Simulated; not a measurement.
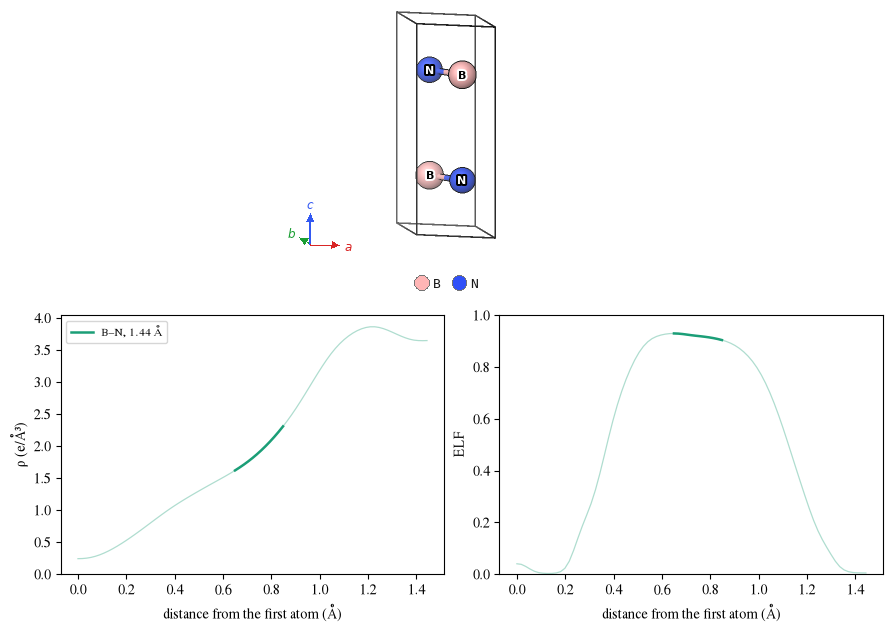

The picture shows: BN. Valence pseudo-density and ELF along straight lines between neighbouring atoms. Thin, pale parts lie inside the atomic spheres. The structure is drawn too.

Space group P6₃/mmc; started from the measured structure prototype, which need not be the ambient phase; computed pressure about −4 GPa in this cell.

Theory: DFT, LDA, plane waves, PAW.

The density is the valence pseudo-density of a PAW calculation; it isn't the true density close to the nuclei.

```yaml
crystal:
  lattice:
    - [2.50058, 0.00000, 0.00000]
    - [-1.25029, 2.16557, 0.00000]
    - [0.00000, 0.00000, 6.52364]
  atoms:
    - { symbol: B, position: [0.33333, 0.66667, 0.25000] }
    - { symbol: B, position: [0.66667, 0.33333, 0.75000] }
    - { symbol: N, position: [0.33333, 0.66667, 0.75000] }
    - { symbol: N, position: [0.66667, 0.33333, 0.25000] }
```

What can be read from the curves?

B–N (1.44 Å): the density is about 1.8 e/Å³ at the midpoint; the ELF peaks at about 0.95 between the atoms; a shared but strongly polarised pair.

Time and hardware: the LDA single point behind this (4 atoms in its input) needed 0.75 s (wall time) on 2 threads (processor not recorded). Launch command: `dft run input.yaml --threads 2 --pin off --max-ram 2211MiB --backend cpu --events-out ev --progress --plain --runs-dir out`. The program was a development build.
